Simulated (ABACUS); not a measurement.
# Mg2Ge: band-structure run (part 1 of 2)

The run: band-structure run of Mg2Ge (Fm-3m, 3 atoms in the cell). Method and program: Kohn-Sham DFT of a periodic cell, AM05, PseudoDojo NC SR 0.4.1 PBE standard, no spin polarisation (ABACUS 3.10.1).

The structure derives from an entry of the Crystallography Open Database. It belongs to a series of runs on one base structure; here: bands on the converged density.

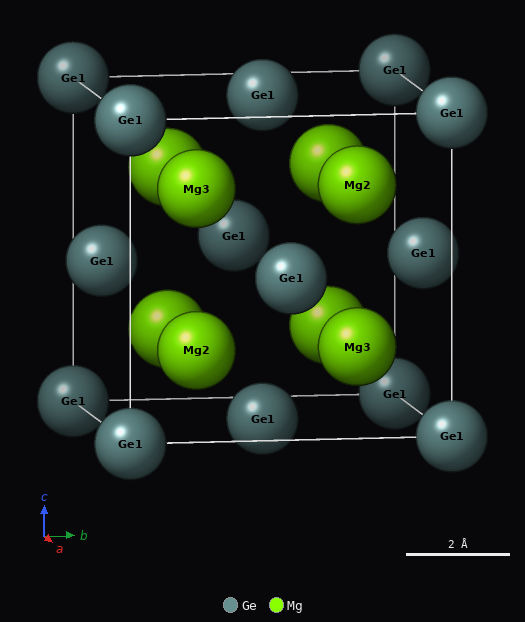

**Figure 1.** The structure as given in the input (spheres-only view of the cell 4 times as large as that of the calculation, set on its symmetry axes, seen slightly off an axis; atoms are numbered from 1 in the order of the input).

Input:
```
INPUT_PARAMETERS
suffix              Mg2Ge
calculation         nscf
basis_type          pw
pseudo_dir          ./
symmetry            -1
dft_functional      GGA_X_AM05+GGA_C_AM05
ecutwfc             84.0
pseudo_rcut         10
nspin               1
nbands              27
ks_solver           dav
smearing_method     fd
smearing_sigma      0.00367493
scf_thr             1e-08
scf_nmax            100
mixing_type         broyden
mixing_beta         0.7
init_chg            file
pw_diag_thr         1e-07
out_band            1
kpar                4
```

File STRU:
```
ATOMIC_SPECIES
Ge 72.6300 Ge.upf
Mg 24.3050 Mg.upf

LATTICE_CONSTANT
1.8897261246

LATTICE_VECTORS
0.0000000000 3.1890000000 3.1890000000
3.1890000000 0.0000000000 3.1890000000
3.1890000000 3.1890000000 0.0000000000

ATOMIC_POSITIONS
Direct

Ge
0.0
1
0.0000000000 0.0000000000 0.0000000000 1 1 1

Mg
0.0
2
0.7500000000 0.7500000000 0.7500000000 1 1 1
0.2500000000 0.2500000000 0.2500000000 1 1 1
```

File KPT:
```
K_POINTS
12
Line
0.00000000 0.00000000 0.00000000 10 // G
0.50000000 0.00000000 0.50000000 10 // X
0.50000000 0.25000000 0.75000000 10 // W
0.37500000 0.37500000 0.75000000 10 // K
0.00000000 0.00000000 0.00000000 10 // G
0.50000000 0.50000000 0.50000000 10 // L
0.62500000 0.25000000 0.62500000 10 // U
0.50000000 0.25000000 0.75000000 10 // W
0.50000000 0.50000000 0.50000000 10 // L
0.37500000 0.37500000 0.75000000 1 // K
0.62500000 0.25000000 0.62500000 10 // U
0.50000000 0.00000000 0.50000000 1 // X
```

Run on 4 threads of Intel Xeon (Sapphire Rapids), 16 GiB of memory available, shared host.

Launch command:
```bash
OMP_NUM_THREADS=1 mpirun -np 4 abacus > log
```

Output:
```
ABACUS v3.10.1

               Atomic-orbital Based Ab-initio Computation at UStc

 ------------------------------------------------------------------------------------

 READING GENERAL INFORMATION
                           global_out_dir = OUT.Mg2Ge/
                           global_in_card = INPUT
                               pseudo_dir = ./
                              orbital_dir =
                                    DSIZE = 4
                                    GSIZE = 1

 READING UNITCELL INFORMATION
                                    ntype = 2
                  lattice constant (Bohr) = 1.88973
              lattice constant (Angstrom) = 1

 READING ATOM TYPE 1
                               atom label = Ge
                      L=0, number of zeta = 1
                      L=1, number of zeta = 1
                      L=2, number of zeta = 1
             number of atom for this type = 1

 READING ATOM TYPE 2
                               atom label = Mg
                      L=0, number of zeta = 1
                      L=1, number of zeta = 1
                      L=2, number of zeta = 1
             number of atom for this type = 2

                        TOTAL ATOM NUMBER = 3
DIRECT COORDINATES
    atom                   x                   y                   z     mag                  vx                  vy                  vz
taud_Ge1            0.0000000000        0.0000000000        0.0000000000  0.0000        0.0000000000        0.0000000000        0.0000000000
taud_Mg1            0.7500000000        0.7500000000        0.7500000000  0.0000        0.0000000000        0.0000000000        0.0000000000
taud_Mg2            0.2500000000        0.2500000000        0.2500000000  0.0000        0.0000000000        0.0000000000        0.0000000000

                          Volume (Bohr^3) = 437.714
                             Volume (A^3) = 64.8624

 Lattice vectors: (Cartesian coordinate: in unit of a_0)
                   +0              +3.189              +3.189
               +3.189                  +0              +3.189
               +3.189              +3.189                  +0
 Reciprocal vectors: (Cartesian coordinate: in unit of 2 pi/a_0)
            -0.156789           +0.156789           +0.156789
            +0.156789           -0.156789           +0.156789
            +0.156789           +0.156789           -0.156789
 The esolver type has been set to : ksdft_pw

                PAO radial cut off (Bohr) = 10

 Read in pseudopotential file is Ge.upf
                     pseudopotential type = NC
          exchange-correlation functional = PBE
                 nonlocal core correction = 1
                        valence electrons = 14
                                     lmax = 2
                           number of zeta = 3
                     number of projectors = 6
                           L of projector = 0
                           L of projector = 0
                           L of projector = 1
                           L of projector = 1
                           L of projector = 2
                           L of projector = 2
 XC functional updated to : GGA_X_AM05+GGA_C_AM05
          exchange-correlation functional = GGA_X_AM05+GGA_C_AM05
                PAO radial cut off (Bohr) = 10

 Read in pseudopotential file is Mg.upf
                     pseudopotential type = NC
          exchange-correlation functional = PBE
                 nonlocal core correction = 0
                        valence electrons = 10
                                     lmax = 1
                           number of zeta = 3
                     number of projectors = 4
                           L of projector = 0
                           L of projector = 0
                           L of projector = 1
                           L of projector = 1
 XC functional updated to : GGA_X_AM05+GGA_C_AM05
          exchange-correlation functional = GGA_X_AM05+GGA_C_AM05
     initial pseudo atomic orbital number = 19

 SETUP THE ELECTRONS NUMBER
            electron number of element Ge = 14
      total electron number of element Ge = 14
            electron number of element Mg = 10
      total electron number of element Mg = 20
            AUTOSET number of electrons:  = 34
                           occupied bands = 17
                                   NBANDS = 27
                                   NLOCAL = 27

%%%%%%%%%%%%%%%%%%%%%%%%%%%%%%%%%%%%%%%%%%%%%%%%%%%%%%%%%%%%%%%%%%%%%%%%%%%%%%%%%%%%%%%%%%%%%%%%%%%%%%%%%%
 Warning: the number of valence electrons in pseudopotential > 4 for Ge: [Ar] 3d10 4s2 4p2
 Warning: the number of valence electrons in pseudopotential > 2 for Mg: [Ne] 3s2
 Pseudopotentials with additional electrons can yield (more) accurate outcomes, but may be less efficient.
 If you're confident that your chosen pseudopotential is appropriate, you can safely ignore this warning.
%%%%%%%%%%%%%%%%%%%%%%%%%%%%%%%%%%%%%%%%%%%%%%%%%%%%%%%%%%%%%%%%%%%%%%%%%%%%%%%%%%%%%%%%%%%%%%%%%%%%%%%%%%

 SETUP THE PLANE WAVE BASIS
 energy cutoff for charge/potential (unit:Ry) = 336
            fft grid for charge/potential = [ 50, 50, 50 ]
                        fft grid division = [ 1, 1, 1 ]
        big fft grid for charge/potential = [ 50, 50, 50 ]
                                     nbxx = 125000
                                     nrxx = 125000

 SETUP PLANE WAVES FOR CHARGE/POTENTIAL
                    number of plane waves = 45671
                         number of sticks = 1675

 PARALLEL PW FOR CHARGE/POTENTIAL
     PROC   COLUMNS(POT)             PW
        1           1675          45671
 --------------- sum -------------------
        1           1675          45671
                            number of |g| = 416
                                  max |g| = 30.3843
                                  min |g| = 0

----------- Double Check Mixing Parameters Begin ------------
mixing_type: broyden
mixing_beta: 0.7
mixing_gg0: 1
mixing_gg0_min: 0.1
mixing_ndim: 8
----------- Double Check Mixing Parameters End ------------

 SETUP K-POINTS
                                    nspin = 1
                                   nkstot = 102
K-POINTS DIRECT COORDINATES
 KPOINTS    DIRECT_X    DIRECT_Y    DIRECT_Z  WEIGHT
       1  0.00000000  0.00000000  0.00000000  1.0000
       2  0.05000000  0.00000000  0.05000000  1.0000
       3  0.10000000  0.00000000  0.10000000  1.0000
       4  0.15000000  0.00000000  0.15000000  1.0000
       5  0.20000000  0.00000000  0.20000000  1.0000
       6  0.25000000  0.00000000  0.25000000  1.0000
       7  0.30000000  0.00000000  0.30000000  1.0000
       8  0.35000000  0.00000000  0.35000000  1.0000
       9  0.40000000  0.00000000  0.40000000  1.0000
      10  0.45000000  0.00000000  0.45000000  1.0000
      11  0.50000000  0.00000000  0.50000000  1.0000
      12  0.50000000  0.02500000  0.52500000  1.0000
      13  0.50000000  0.05000000  0.55000000  1.0000
      14  0.50000000  0.07500000  0.57500000  1.0000
      15  0.50000000  0.10000000  0.60000000  1.0000
      16  0.50000000  0.12500000  0.62500000  1.0000
      17  0.50000000  0.15000000  0.65000000  1.0000
      18  0.50000000  0.17500000  0.67500000  1.0000
      19  0.50000000  0.20000000  0.70000000  1.0000
      20  0.50000000  0.22500000  0.72500000  1.0000
      21  0.50000000  0.25000000  0.75000000  1.0000
      22  0.48750000  0.26250000  0.75000000  1.0000
      23  0.47500000  0.27500000  0.75000000  1.0000
      24  0.46250000  0.28750000  0.75000000  1.0000
      25  0.45000000  0.30000000  0.75000000  1.0000
      26  0.43750000  0.31250000  0.75000000  1.0000
      27  0.42500000  0.32500000  0.75000000  1.0000
      28  0.41250000  0.33750000  0.75000000  1.0000
      29  0.40000000  0.35000000  0.75000000  1.0000
      30  0.38750000  0.36250000  0.75000000  1.0000
[... 72 further k points ...]

           k-point number in this process = 26
       minimum distributed K point number = 25

[... K-POINTS CARTESIAN COORDINATES: 26 rows ...]

[... K-POINTS DIRECT COORDINATES: 26 rows ...]

 SETUP PLANE WAVES FOR WAVE FUNCTIONS
     energy cutoff for wavefunc (unit:Ry) = 84
              fft grid for wave functions = [ 50, 50, 50 ]
                    number of plane waves = 6855
                         number of sticks = 475

 PARALLEL PW FOR WAVE FUNCTIONS
     PROC   COLUMNS(POT)             PW
        1            475           6855
 --------------- sum -------------------
        1            475           6855

 SETUP NONLOCAL PSEUDOPOTENTIALS IN PLANE WAVE BASIS
 Ge non-local projectors:
 projector 1 L=0
 projector 2 L=0
 projector 3 L=1
 projector 4 L=1
 projector 5 L=2
 projector 6 L=2
 Mg non-local projectors:
 projector 1 L=0
 projector 2 L=0
 projector 3 L=1
 projector 4 L=1
      TOTAL NUMBER OF NONLOCAL PROJECTORS = 34

 Init Non-Local PseudoPotential table :
 Init Non-Local-Pseudopotential done.

                                     npwx = 5769

 Make real space PAO into reciprocal space.
       max mesh points in Pseudopotential = 1001
     dq(describe PAO in reciprocal space) = 0.01
                                    max q = 1104

 number of pseudo atomic orbitals for Ge is 3
WARNING: norm of atomic wavefunction # 3 of atomic type Ge is 0.999795, renormalized

 number of pseudo atomic orbitals for Mg is 3
WARNING: norm of atomic wavefunction # 3 of atomic type Mg is 0.9998, renormalized

 -------------------------------------------
 NONSELF-CONSISTENT
 -------------------------------------------
                                 init_chg = file
 try to read charge from file
 Read in the charge density: OUT.Mg2Ge//Mg2Ge-CHARGE-DENSITY.restart

 PW ALGORITHM --------------- ION=   1  ELEC=   1--------------------------------
```
